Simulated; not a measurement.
**Si$_{16}$C$_{15}$N: geometry relaxation (part 1 of 3)**

The run: geometry relaxation of Si$_{16}$C$_{15}$N (defect cell, 32 atoms in the cell). Method and program: DFT PBEsol, scalar-relativistic, plane waves, PAW, spin-polarised.

The structure derives from a Materials Project entry. It belongs to a series of runs on one base structure; here: N_C, charge +0, atoms relaxed at the host's cell.

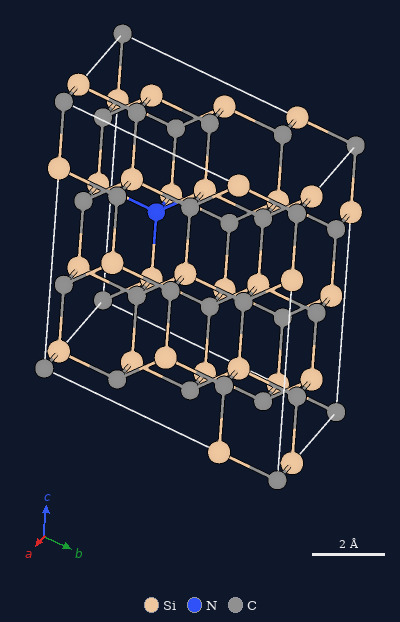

The starting structure (ball-and-stick view of the cell of the calculation, seen slightly off an axis). An atom can appear more than once, as a periodic image. Near neighbours in the periodic cell (some may lie outside the picture): Si has 3 C at 1.89 Å and 1 N at 1.89 Å; Si has 4 C at 1.89 Å; N has 4 Si at 1.89 Å; C has 4 Si at 1.89 Å.

**Results in brief**

| quantity | value |
| --- | --- |
| outcome | converged |
| electrons treated | 129 |
| free energy | −14031.7704 eV |
| Fermi energy | 11.362 eV |
| gap on the k-point mesh | none (metallic) |
| net moment of the cell | 0.50 μB |
| integrated absolute moment | 0.52 μB |
| final volume | 330.80 Å³ |
| largest force (length of the vector) at the end | 0.019 eV/Å |
| hardware | 8 threads of AMD EPYC (Zen 3), 24 GiB of memory available, shared host |
| wall time | 12 s (CPU time 85 s) |
| peak memory | 1 GiB |

**Notes**

The k-point mesh is coarse for a cell of this size, so the results may not be converged.

**The input**
```yaml
crystal:
  lattice:
    - [4.3567947576, -4.3567947576, 4.3567947576]
    - [-4.3567947576, -4.3567947576, -4.3567947576]
    - [4.3567947576, 4.3567947576, -4.3567947576]
  atoms:
    - { symbol: Si, position: [0.5, 0.5, 0.75], spin: 0.2 }
    - { symbol: Si, position: [0.75, 0.5, 0.5] }
    - { symbol: Si, position: [0.75, 0.25, 0.75] }
    - { symbol: Si, position: [0.0, 0.5, 0.25] }
    - { symbol: Si, position: [0.0, 0.25, 0.5], spin: 0.2 }
    - { symbol: Si, position: [0.0, 0.0, 0.75] }
    - { symbol: Si, position: [0.25, 0.5, 0.0] }
    - { symbol: Si, position: [0.25, 0.25, 0.25], spin: 0.2 }
    - { symbol: Si, position: [0.25, 0.0, 0.5], spin: 0.2 }
    - { symbol: Si, position: [0.25, 0.75, 0.75] }
    - { symbol: Si, position: [0.5, 0.25, 0.0] }
    - { symbol: Si, position: [0.5, 0.0, 0.25] }
    - { symbol: Si, position: [0.5, 0.75, 0.5] }
    - { symbol: Si, position: [0.75, 0.0, 0.0] }
    - { symbol: Si, position: [0.75, 0.75, 0.25] }
    - { symbol: Si, position: [0.0, 0.75, 0.0] }
    - { symbol: "N", position: [0.25, 0.25, 0.5], spin: 0.2 }
    - { symbol: C, position: [0.5, 0.25, 0.25] }
    - { symbol: C, position: [0.5, 0.0, 0.5] }
    - { symbol: C, position: [0.75, 0.25, 0.0] }
    - { symbol: C, position: [0.75, 0.0, 0.25] }
    - { symbol: C, position: [0.75, 0.75, 0.5] }
    - { symbol: C, position: [0.0, 0.25, 0.75] }
    - { symbol: C, position: [0.0, 1.0, 0.0] }
    - { symbol: C, position: [0.0, 0.75, 0.25] }
    - { symbol: C, position: [0.0, 0.5, 0.5] }
    - { symbol: C, position: [0.25, 0.0, 0.75] }
    - { symbol: C, position: [0.25, 0.75, 0.0] }
    - { symbol: C, position: [0.25, 0.5, 0.25] }
    - { symbol: C, position: [0.5, 0.75, 0.75] }
    - { symbol: C, position: [0.5, 0.5, 0.0] }
    - { symbol: C, position: [0.75, 0.5, 0.75] }
  host:
    lattice:
      - [0.0, 2.1783973788, 2.1783973788]
      - [2.1783973788, 0.0, 2.1783973788]
      - [2.1783973788, 2.1783973788, 0.0]
    atoms:
      - { symbol: Si, position: [0.25, 0.25, 0.25] }
      - { symbol: C, position: [0.0, 0.0, 0.0] }
basis:
  ecutwfc: 420
  xc_grid: 2
kpoints:
  mp_grid: { grid: [2, 2, 2], shift: [0.5, 0.5, 0.5] }
hamiltonian:
  xc: pbesol
scf:
  occupations: { method: gaussian, width: 0.02 }
  lower_state_search: "off"
output:
  forces: true
  stress: false
  eigenvalues: true
  populations: true
  charged_corrections:
    defect_position: [0.25, 0.25, 0.5]
    epsilon: [[10.4361, 0.0, 0.0], [0.0, 10.4361, 0.0], [0.0, 0.0, 10.4361]]
  write_density: true
  write_potential: true
  elf: true
  volumetric_format: npy
magnetization:
  spin_polarized: true
relax:
  adjacent_minimum: "off"
  f_tol: 0.03
  max_steps: 40
```

Run as:
```bash
dft run input.yaml --threads 8 --pin off --max-ram 16384MiB --backend cpu --events-out ev --progress --plain --runs-dir out
```

**Log**
```
Engine: dft, x86_64-unknown-linux-gnu
Pseudopotentials: kind: paw
Pseudopotential: Si, paw, valence charge 4, recommended cutoff 420 eV (normal), Si.paw
Pseudopotential: N, paw, valence charge 5, recommended cutoff 420 eV (normal), N.paw
Pseudopotential: C, paw, valence charge 4, recommended cutoff 420 eV (normal), C.paw
Functional definition: PBEsol
  exchange = pbesol_x
  correlation = pbesol_c
Crystal: 32 atoms, lattice volume = 330.797 Å³
Basis set: ecut = 420 eV, 6531 PW (Γ), exchange–correlation on 108×108×108 points (8 copies of the dense FFT grid, shifted against one another)
Bands: 97, of which v1, the nominal top of the filled ones, is band 65 counted from 1 (64 counted from 0)
Symmetry: 24 space group operations
Space group: I-43m (ITA 217), of the structure as read, at distance tolerance 6.9e-5 Å
Magnetic group: BNS 217.78 (UNI 1580), of the structure as read, at distance tolerance 6.9e-5 Å
k-points: 2 of 8 (time reversal used)
Non-local potential: Si, projectors of the file, l = 0: 2, l = 1: 2, l = 2: 2
Non-local potential: N, projectors of the file, l = 0: 2, l = 1: 2, l = 2: 1
Non-local potential: C, projectors of the file, l = 0: 2, l = 1: 2, l = 2: 1
PAW form: soft (Blöchl's): semilocal exchange-correlation on the pseudo side does not see the compensation charge
PAW frozen core: Si, regenerated for the run's functional, and the local potential with it (the file was generated under x = pbe(κ = 0.804, μ = 0.2195149727645171), c = pbe(β = 0.06672455060314922))
PAW frozen core: N, regenerated for the run's functional, and the local potential with it (the file was generated under x = pbe(κ = 0.804, μ = 0.2195149727645171), c = pbe(β = 0.06672455060314922))
PAW frozen core: C, regenerated for the run's functional, and the local potential with it (the file was generated under x = pbe(κ = 0.804, μ = 0.2195149727645171), c = pbe(β = 0.06672455060314922))
PAW one-centre angular grid: Si, 110 points (default); XC on 64 Gauss nodes
PAW one-centre angular grid: N, 110 points (default); XC on 64 Gauss nodes
PAW one-centre angular grid: C, 110 points (default); XC on 64 Gauss nodes
Initial density: superposition of atomic densities (chi_scale 0.1, normalization cell, long waves kept (reshape's long-wave potential 0.21 eV rms))
Starting moments: Σ|m| = 1 μB on 5 of 32 sites
Initial wavefunctions: pseudopotential atomic-orbital guess
Functional: x = pbesol(κ = 0.804, μ = 0.12345679012345678), c = pbesol(β = 0.046)
SCF iter   1: F=—  HF=-14060.462445 eV  |F-HF|=—  |Δ(HF+E_count)|=         —  Δρ=7.33e-2 (↑7.33e-2 ↓7.33e-2)  dr2=9.36e1  dr2_m=3.50e-2  M=0.490 μB ∫|m|=0.509 μB  β_m=0.30  ethr=3.10e-3  ⟨swp⟩=6.5  Hψ=1833  notcnv=0  defer=8
preconditioner: auto → Resta (q_TF=auto, 2.332 Å⁻¹)  ε∞=4.2  [insulator: Δε(μ)=0.041 eV  Ē_g=12.909 eV  σ=0.020 eV  W_gap=0.65  n_scr=78 (ndim 8)  ℏωp=23.2 eV  f_vac=0.000  D(μ)=20.45/eV (n_scr^D=200)  ε∞_Penn≈4.2]
spin=Collinear: Resta preconditioning applied to the charge; magnetization (m = ρ↑ − ρ↓) channel mixes plain (no charge-response kernel on spin).
SCF iter   2: F=—  HF=-14040.485952 eV  |F-HF|=—  |Δ(HF+E_count)|=    2.00e1  Δρ=4.07e-2 (↑4.05e-2 ↓4.07e-2)  dr2=2.88e1  dr2_m=1.79e-2  M=0.498 μB ∫|m|=0.515 μB  β_m=0.30  ethr=3.10e-3  ⟨swp⟩=3.0  Hψ=756  notcnv=0  defer=100
SCF iter   3: F=—  HF=-14032.087288 eV  |F-HF|=—  |Δ(HF+E_count)|=    8.40e0  Δρ=1.47e-2 (↑1.41e-2 ↓1.47e-2)  dr2=1.62e0  dr2_m=9.06e-3  M=0.500 μB ∫|m|=0.551 μB  β_m=0.30  ethr=3.10e-3  ⟨swp⟩=4.5  Hψ=664  notcnv=0  defer=100
SCF iter   4: F=—  HF=-14031.688305 eV  |F-HF|=—  |Δ(HF+E_count)|=   3.99e-1  Δρ=3.97e-3 (↑3.97e-3 ↓3.95e-3)  dr2=1.27e-1  dr2_m=4.83e-3  M=0.500 μB ∫|m|=0.514 μB  β_m=0.30  ethr=1.26e-3  ⟨swp⟩=3.8  Hψ=680  notcnv=0  defer=98
SCF iter   5: F=—  HF=-14031.678365 eV  |F-HF|=—  |Δ(HF+E_count)|=   9.94e-3  Δρ=1.66e-3 (↑1.66e-3 ↓1.41e-3)  dr2=1.54e-2  dr2_m=2.68e-3  M=0.500 μB ∫|m|=0.512 μB  β_m=0.30  ethr=9.85e-5  ⟨swp⟩=6.5  Hψ=696  notcnv=0  defer=104
SCF iter   6: F=—  HF=-14031.679021 eV  |F-HF|=—  |Δ(HF+E_count)|=   6.56e-4  Δρ=1.04e-3 (↑8.15e-4 ↓1.04e-3)  dr2=3.13e-3  dr2_m=1.49e-3  M=0.500 μB ∫|m|=0.512 μB  β_m=0.30  ethr=1.20e-5  ⟨swp⟩=2.0  Hψ=685  notcnv=0  defer=104
SCF iter   7: F=—  HF=-14031.680385 eV  |F-HF|=—  |Δ(HF+E_count)|=   1.36e-3  Δρ=5.93e-4 (↑5.93e-4 ↓4.97e-4)  dr2=3.72e-4  dr2_m=8.42e-4  M=0.500 μB ∫|m|=0.512 μB  β_m=0.30  ethr=2.42e-6  ⟨swp⟩=2.0  Hψ=497  notcnv=0  defer=104
Mixer restart at iter 7: flushing history
spin-set hold released at iteration 7 (site moments contracting): the magnetisation degrees of freedom join the quasi-Newton model from the next iteration; the mixer history was flushed
SCF iter   8: F=—  HF=-14031.680796 eV  |F-HF|=—  |Δ(HF+E_count)|=   4.12e-4  Δρ=4.22e-4 (↑4.22e-4 ↓3.88e-4)  dr2=1.27e-4  dr2_m=4.72e-4  M=0.500 μB ∫|m|=0.512 μB  β_m=0.65  ethr=2.88e-7  ⟨swp⟩=1.8  Hψ=383  notcnv=0  defer=104
SCF iter   9: F=—  HF=-14031.681376 eV  |F-HF|=—  |Δ(HF+E_count)|=   5.80e-4  Δρ=8.63e-5 (↑8.63e-5 ↓3.90e-5)  dr2=1.78e-5  dr2_m=9.34e-6  M=0.500 μB ∫|m|=0.513 μB  β_m=0.64  ethr=9.83e-8  ⟨swp⟩=2.5  Hψ=546  notcnv=0  defer=104
iter 10 did not close the SCF: its close was put off for a magnetic moment that had not settled (scf_convergence_deferred on its scf_iter line)
SCF iter  10: F=-14031.681385 eV  HF=-14031.681385 eV  |F-HF|=2.53e-7  |Δ(HF+E_count)|=   8.53e-6  Δρ=2.07e-5 (↑1.17e-5 ↓2.07e-5)  dr2=8.47e-7  dr2_m=7.03e-7  M=0.500 μB ∫|m|=0.513 μB  β_m=0.69  ethr=1.38e-8  ⟨swp⟩=20.2  Hψ=3908  notcnv=0
iter 11 did not close the SCF: its close was put off for a magnetic moment that had not settled (scf_convergence_deferred on its scf_iter line)
SCF iter  11: F=-14031.681386 eV  HF=-14031.681385 eV  |F-HF|=7.74e-8  |Δ(HF+E_count)|=   8.47e-7  Δρ=6.03e-6 (↑6.03e-6 ↓4.64e-6)  dr2=3.56e-8  dr2_m=7.78e-8  M=0.500 μB ∫|m|=0.513 μB  β_m=0.78  ethr=6.56e-10  ⟨swp⟩=7.0  Hψ=2263  notcnv=0
SCF iter  12: F=-14031.681386 eV  HF=-14031.681386 eV  |F-HF|=4.40e-9  |Δ(HF+E_count)|=   1.07e-7  Δρ=1.24e-6 (↑1.18e-6 ↓1.24e-6)  dr2=1.49e-9  dr2_m=4.15e-9  M=0.500 μB ∫|m|=0.513 μB  ethr=2.76e-11  ⟨swp⟩=6.8  Hψ=2068  notcnv=0
SCF 1 converged in 12 iterations: F = -14031.681386 eV  dr2 = 1.49e-9
  greatest PAW one-centre occupation: 0.789 electrons in one spin orbital (limit 2), on the N atom at site 16 (counted from 0), in its partial waves of l = 0
relax step   1: F+E_penalty+E_count = -14031.68138554 eV  Δ(F+E_penalty+E_count) = +0.000e0 eV  max|allowed force component| = 5.192e-1 eV/Å  Δτ_max = 0.0000 Å  (12 SCF iters, dr2 threshold 2.25e-5 eV, accepted)
Initial density: handed on by an earlier stage of this run
Starting moments: Σ|m| = 1 μB on 5 of 32 sites; this step starts from the density that it was given
Initial wavefunctions: those handed on with the density
iter 1 solved again at ethr=2.60e-5 eV; its pass at ethr=3.10e-3 eV (dr2=3.35e-2 eV) is discarded
SCF iter   1: F=—  HF=-14031.762978 eV  |F-HF|=—  |Δ(HF+E_count)|=         —  Δρ=1.13e-3 (↑1.11e-3 ↓1.13e-3)  dr2=3.50e-2  dr2_m=7.65e-6  M=0.500 μB ∫|m|=0.515 μB  β_m=0.30  ethr=2.60e-5  ⟨swp⟩=2.0  Hψ=1000  notcnv=0  defer=102
preconditioner: auto → Resta (q_TF=auto, 2.332 Å⁻¹)  ε∞=4.7  [insulator: Δε(μ)=0.082 eV  Ē_g=12.022 eV  σ=0.020 eV  W_gap=0.67  n_scr=78 (ndim 8)  ℏωp=23.2 eV  f_vac=0.000  D(μ)=19.28/eV (n_scr^D=200)  ε∞_Penn≈4.7]
spin=Collinear: Resta preconditioning applied to the charge; magnetization (m = ρ↑ − ρ↓) channel mixes plain (no charge-response kernel on spin).
SCF iter   2: F=—  HF=-14031.756955 eV  |F-HF|=—  |Δ(HF+E_count)|=   6.02e-3  Δρ=7.66e-4 (↑7.53e-4 ↓7.66e-4)  dr2=1.45e-2  dr2_m=4.87e-6  M=0.500 μB ∫|m|=0.515 μB  β_m=0.58  ethr=2.60e-5  ⟨swp⟩=1.0  Hψ=286  notcnv=0  defer=102
SCF iter   3: F=—  HF=-14031.752680 eV  |F-HF|=—  |Δ(HF+E_count)|=   4.28e-3  Δρ=1.05e-4 (↑1.05e-4 ↓1.03e-4)  dr2=1.40e-4  dr2_m=5.53e-7  M=0.500 μB ∫|m|=0.515 μB  β_m=0.67  ethr=1.12e-5  ⟨swp⟩=2.5  Hψ=502  notcnv=0  defer=102
SCF iter   4: F=—  HF=-14031.752654 eV  |F-HF|=—  |Δ(HF+E_count)|=   2.53e-5  Δρ=4.71e-5 (↑4.68e-5 ↓4.71e-5)  dr2=2.40e-5  dr2_m=9.58e-8  M=0.500 μB ∫|m|=0.516 μB  β_m=0.71  ethr=1.08e-7  ⟨swp⟩=2.0  Hψ=598  notcnv=0  defer=102
SCF iter   5: F=-14031.752649 eV  HF=-14031.752651 eV  |F-HF|=2.30e-6  |Δ(HF+E_count)|=   3.45e-6  Δρ=1.39e-5 (↑1.39e-5 ↓1.24e-5)  dr2=3.22e-6  dr2_m=7.58e-9  M=0.500 μB ∫|m|=0.516 μB  ethr=1.31e-8  ⟨swp⟩=18.0  Hψ=3400  notcnv=0
SCF 2 converged in 5 iterations: F = -14031.752649 eV  dr2 = 3.22e-6
  greatest PAW one-centre occupation: 0.788 electrons in one spin orbital (limit 2), on the N atom at site 16 (counted from 0), in its partial waves of l = 0
relax step   2: F+E_penalty+E_count = -14031.75264857 eV  Δ(F+E_penalty+E_count) = -7.126e-2 eV  max|allowed force component| = 2.153e-1 eV/Å  Δτ_max = 0.0137 Å  (5 SCF iters, dr2 threshold 1.68e-5 eV, accepted)
SCF iter   1: F=—  HF=-14031.775693 eV  |F-HF|=—  |Δ(HF+E_count)|=         —  Δρ=8.80e-4 (↑8.59e-4 ↓8.80e-4)  dr2=1.71e-2  dr2_m=4.55e-6  M=0.500 μB ∫|m|=0.517 μB  β_m=0.30  ethr=9.79e-5  ⟨swp⟩=3.0  Hψ=786  notcnv=0  defer=106
preconditioner: auto → Resta (q_TF=auto, 2.332 Å⁻¹)  ε∞=4.7  [insulator: Δε(μ)=0.083 eV  Ē_g=12.021 eV  σ=0.020 eV  W_gap=0.67  n_scr=78 (ndim 8)  ℏωp=23.2 eV  f_vac=0.000  D(μ)=19.28/eV (n_scr^D=200)  ε∞_Penn≈4.7]
spin=Collinear: Resta preconditioning applied to the charge; magnetization (m = ρ↑ − ρ↓) channel mixes plain (no charge-response kernel on spin).
SCF iter   2: F=—  HF=-14031.772567 eV  |F-HF|=—  |Δ(HF+E_count)|=   3.13e-3  Δρ=5.86e-4 (↑5.70e-4 ↓5.86e-4)  dr2=6.82e-3  dr2_m=2.70e-6  M=0.500 μB ∫|m|=0.517 μB  β_m=0.56  ethr=1.33e-5  ⟨swp⟩=1.0  Hψ=448  notcnv=0  defer=106
SCF iter   3: F=—  HF=-14031.770523 eV  |F-HF|=—  |Δ(HF+E_count)|=   2.04e-3  Δρ=9.15e-5 (↑8.94e-5 ↓9.15e-5)  dr2=7.49e-5  dr2_m=2.84e-7  M=0.500 μB ∫|m|=0.517 μB  β_m=0.67  ethr=5.29e-6  ⟨swp⟩=2.0  Hψ=474  notcnv=0  defer=106
SCF iter   4: F=—  HF=-14031.770415 eV  |F-HF|=—  |Δ(HF+E_count)|=   1.07e-4  Δρ=3.18e-5 (↑3.18e-5 ↓2.99e-5)  dr2=1.58e-5  dr2_m=4.94e-8  M=0.500 μB ∫|m|=0.517 μB  β_m=0.67  ethr=5.81e-8  ⟨swp⟩=2.0  Hψ=530  notcnv=0  defer=106
iter 5 did not close the SCF: its close was put off for a magnetic moment that had not settled (scf_convergence_deferred on its scf_iter line)
SCF iter   5: F=-14031.770412 eV  HF=-14031.770413 eV  |F-HF|=2.40e-7  |Δ(HF+E_count)|=   2.59e-6  Δρ=8.36e-6 (↑8.29e-6 ↓8.36e-6)  dr2=8.72e-7  dr2_m=5.98e-9  M=0.500 μB ∫|m|=0.517 μB  β_m=0.72  ethr=2.25e-9  ⟨swp⟩=15.5  Hψ=3295  notcnv=0
SCF iter   6: F=-14031.770413 eV  HF=-14031.770413 eV  |F-HF|=2.45e-8  |Δ(HF+E_count)|=   6.11e-8  Δρ=2.25e-6 (↑2.24e-6 ↓2.25e-6)  dr2=6.82e-8  dr2_m=5.36e-10  M=0.500 μB ∫|m|=0.517 μB  ethr=6.76e-10  ⟨swp⟩=6.5  Hψ=2169  notcnv=0
SCF 3 converged in 6 iterations: F = -14031.770413 eV  dr2 = 6.82e-8
  greatest PAW one-centre occupation: 0.787 electrons in one spin orbital (limit 2), on the N atom at site 16 (counted from 0), in its partial waves of l = 0
relax step   3: F+E_penalty+E_count = -14031.77041254 eV  Δ(F+E_penalty+E_count) = -1.776e-2 eV  max|allowed force component| = 1.642e-2 eV/Å  Δτ_max = 0.0111 Å  (6 SCF iters, dr2 threshold 2.90e-6 eV, accepted)
iter 1 solved again at ethr=5.30e-11 eV; its pass at ethr=3.10e-3 eV (dr2=6.84e-8 eV) is discarded
SCF iter   1: F=—  HF=-14031.770413 eV  |F-HF|=—  |Δ(HF+E_count)|=         —  Δρ=2.25e-6 (↑2.23e-6 ↓2.25e-6)  dr2=6.82e-8  dr2_m=5.36e-10  M=0.500 μB ∫|m|=0.517 μB  β_m=0.30  ethr=5.30e-11  ⟨swp⟩=1.0  Hψ=928  notcnv=0
spin=Collinear: Resta preconditioning applied to the charge; magnetization (m = ρ↑ − ρ↓) channel mixes plain (no charge-response kernel on spin).
iter 2 did not close the SCF: its close was put off for a magnetic moment that had not settled (scf_convergence_deferred on its scf_iter line)
SCF iter   2: F=-14031.770413 eV  HF=-14031.770413 eV  |F-HF|=4.29e-9  |Δ(HF+E_count)|=   2.18e-9  Δρ=1.59e-6 (↑1.56e-6 ↓1.59e-6)  dr2=3.02e-8  dr2_m=3.32e-10  M=0.500 μB ∫|m|=0.517 μB  β_m=0.59  ethr=5.29e-11  ⟨swp⟩=7.0  Hψ=1704  notcnv=0
SCF iter   3: F=-14031.770413 eV  HF=-14031.770413 eV  |F-HF|=2.35e-10  |Δ(HF+E_count)|=   3.21e-9  Δρ=4.59e-7 (↑4.59e-7 ↓4.22e-7)  dr2=2.73e-9  dr2_m=3.70e-11  M=0.500 μB ∫|m|=0.517 μB  ethr=2.34e-11  ⟨swp⟩=5.2  Hψ=1848  notcnv=0
SCF 4 converged in 3 iterations: F = -14031.770413 eV  dr2 = 2.73e-9
relax step   4: F+E_penalty+E_count = -14031.77041256 eV  Δ(F+E_penalty+E_count) = -2.535e-8 eV  max|allowed force component| = 1.637e-2 eV/Å  Δτ_max = 0.0000 Å  (3 SCF iters, accepted)
```
